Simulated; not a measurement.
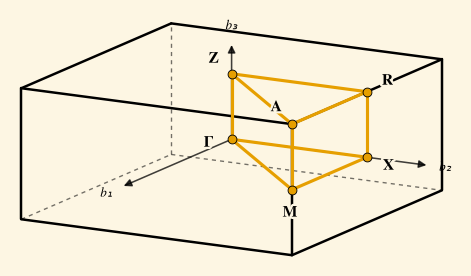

For HfSiSe, a calculation's input that goes back to an entry of the Crystallography Open Database (an earlier step may have relaxed or displaced it): the first Brillouin zone and its special points. The drawing is computed from the coordinates (standard cell, symmetry found to 0.002 Å).

Space group P4/nmm (No. 129, origin choice 1); a = 3.630 Å, b = 3.630 Å, c = 8.320 Å, α = 90.00°, β = 90.00°, γ = 90.00°.

Labels and path follow the convention of Hinuma et al. (2017), as computed by seekpath; the arrows show the directions of the reciprocal primitive vectors b₁, b₂, b₃, in which coordinates are given; lengths include the factor 2π.

Question: List the special points with their coordinates and distances from Γ.

Answer:
```
point   k₁   k₂   k₃  length of k (1/Å)
    Γ    0    0    0              0.000
    Z    0    0  1/2              0.378
    M  1/2  1/2    0              1.224
    A  1/2  1/2  1/2              1.281
    R    0  1/2  1/2              0.944
    X    0  1/2    0              0.865
```

Question: What is the zone's volume?

Answer: (2π)³ over the primitive cell's volume of 109.63 Å³: 2.26 Å⁻³.

Time and hardware: the run behind this (6 atoms in its input) needed 2.5 min on 2 threads (processor not recorded). The program was a development build.
